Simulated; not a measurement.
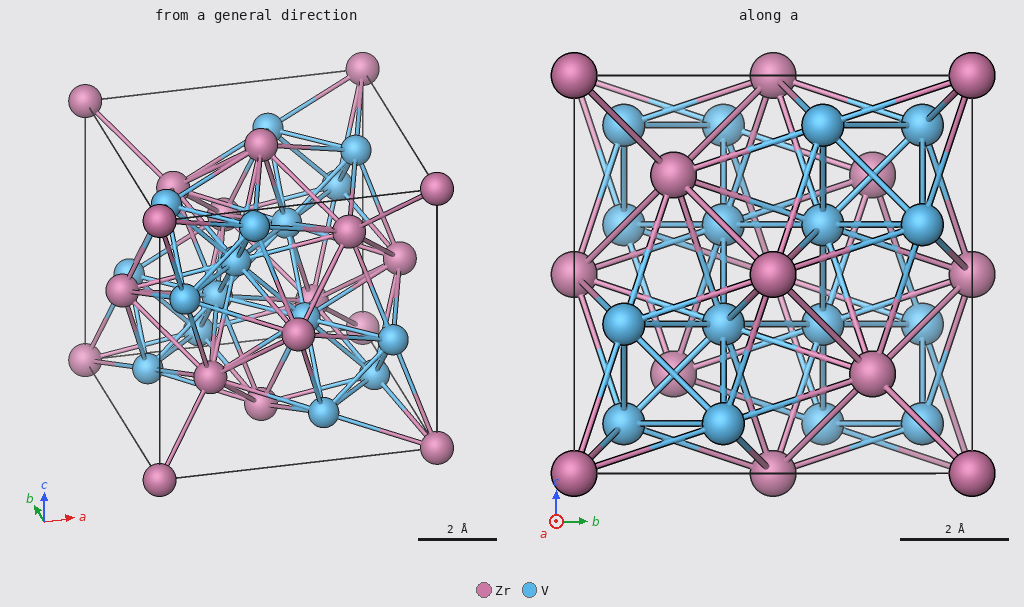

The structure above is drawn in ball-and-stick style and viewed from a general direction and along the a axis. The lines enclose the conventional unit cell; boundary atoms appear with their images.

The composition is ZrV$_{2}$.

> What is the name of this structure type?

Cubic Laves phase (C15, MgCu₂ type).

> Which atoms are bonded to V?

Six Zr and six V (about 3.1 Å to Zr, 2.6 Å to V).

> What is the topology of the bonding, in broad terms?

The bonds build a three-dimensional framework.

Its origin is a structure as deposited in the Crystallography Open Database. Earlier steps of the study may have refined or changed the cell and positions. It was the input of a calculation with the program.

At this level of theory the cell isn't at rest (stretched, at -5 GPa), so its distances can differ from those at equilibrium, the more so the softer the solid.

The run behind this (6 atoms in its input) took 24 s on 2 threads (processor not recorded). The program was a development build.
